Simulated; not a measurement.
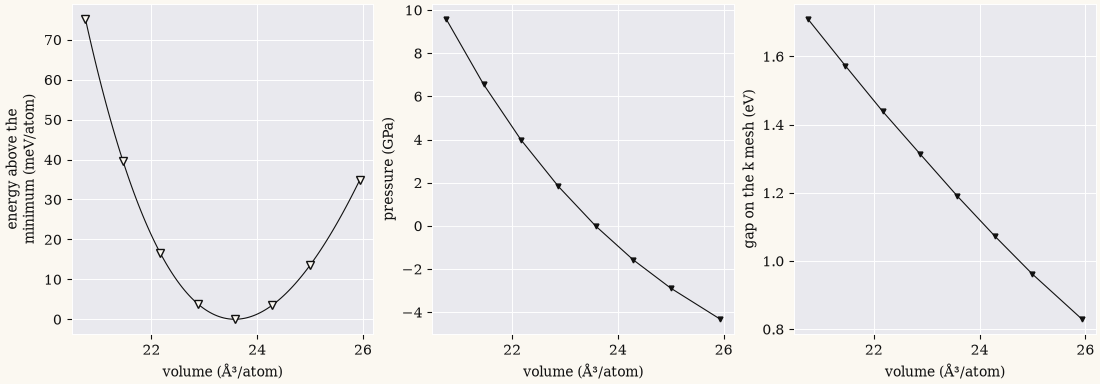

The plot gives the computed energy above the minimum, pressure and gap on the k mesh against volume for ZnSe, space group P6_3mc (No. 186).

Cell as given: a = 4.048 Å, b = 4.048 Å, c = 6.646 Å, α = 90.00°, β = 90.00°, γ = 120.00°; 4 atoms.

How it was computed, with an electronic-structure code: third-order Birch-Murnaghan fit to density functional energies at scaled volumes of the given relaxed cell, shape and atoms relaxed at each volume (as far as symmetry leaves them free); energies count from the fitted minimum; plane waves with PAW datasets, Γ-centred k mesh. Level: PBE, no spin polarisation.

- wave cutoff: 420 eV
- k mesh: 9×9×4
- occupations: Gaussian
- smearing width: 0.02 eV

Q: Give the fitted equation-of-state parameters.

A: A third-order Birch–Murnaghan fit gives V0 = 23.58 Å³/atom, B0 = 56.3 GPa and B′ = 4.5.

Q: What does the pressure do across the range?

A: It falls from 9.59 GPa at volume 20.750 Å³/atom to −4.33 GPa at 25.938 Å³/atom, and changes sign near 23.58 Å³/atom.

Q: Does the gap close anywhere in the range?

A: It stays open and runs from 1.710 eV at volume 20.750 Å³/atom to 0.829 eV at 25.938 Å³/atom.

Caveats: odd k mesh can miss points on the zone edge.

Wall-clock times with 4 atoms in the input, where recorded: PBE fixed-volume relaxation (7 runs), 21 to 39 s each; PBE cell relaxation, 54 s. They ran on one thread of Intel Xeon Platinum 8259CL (Skylake/Cascade Lake). The times give a sense of scale, and aren't a controlled comparison. The hosts were shared, so the times are rough. The program was a development build.
